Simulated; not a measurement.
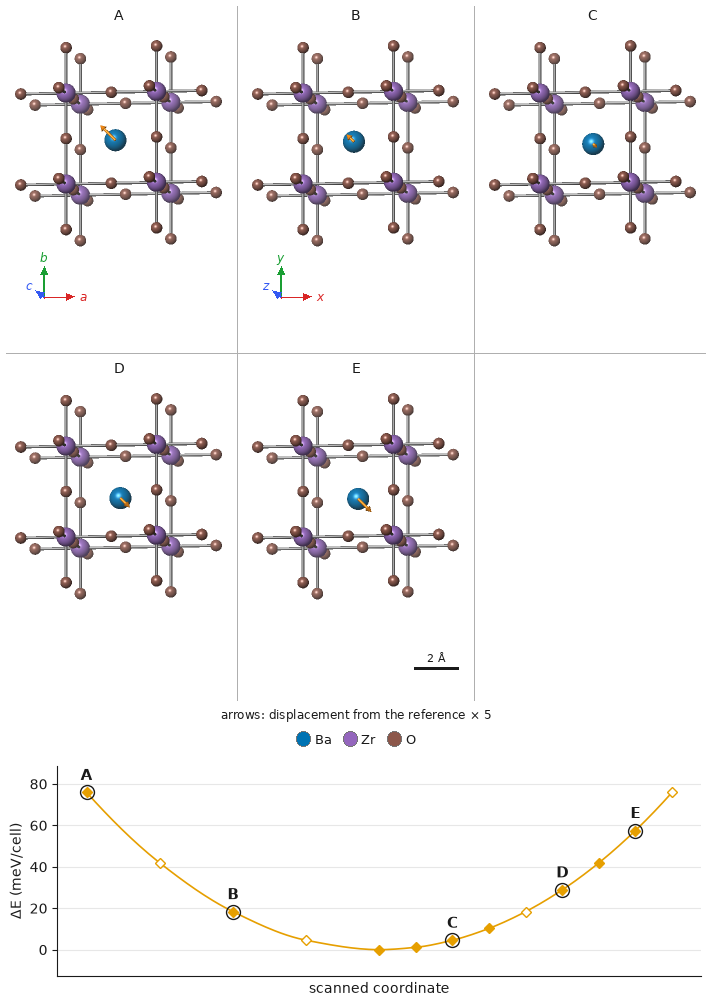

A scan of a crystal of BaZrO3 (Pm-3m) along one coordinate. Hollow markers are points alike by symmetry, not computed again. Style: ball-and-stick. Shown: the cell of the calculation, along the c axis, with a slight tilt. Orange arrows: displacements from the reference.

Level of theory: DFT PBE, scalar-relativistic, plane waves, PAW. Settings: plane-wave cutoff 420 eV; k-point mesh 6 × 6 × 6; occupations gaussian; smearing width 0.05 eV; no spin polarisation. Energies (free energies at the smearing named) are counted from the cell as listed in its source, which wasn't relaxed.

> What is being scanned?

The whole Ba sublattice is shifted rigidly, along Cartesian [1 -1 0], all else fixed. In the frames the displacement is −0.20 Å (A), −0.10 Å (B), 0.05 Å (C), 0.125 Å (D), 0.175 Å (E). The lowest computed point lies at the displacement 0.00 Å (0.0 meV/cell). At the ends of the scan the energy is 75.9 meV/cell (−0.20 Å) and 75.9 meV/cell (0.20 Å). A fit over the points gives a curvature at zero of about 3.6 eV/Å² per cell. The well is symmetric. The distortion takes the space group from Pm-3m to Amm2.

Run times: 9 of the runs behind this (PBE single point; inputs of 5 atoms) took 3.4 to 14 s of wall time each (median 9.8 s), on one thread of Arm Neoverse V1. Launch command: `dft run input.yaml --threads 1 --pin off --max-ram 2560MiB --backend cpu --events-out ev --progress --plain --runs-dir out`. The hosts were shared with other jobs. The program was a development build.
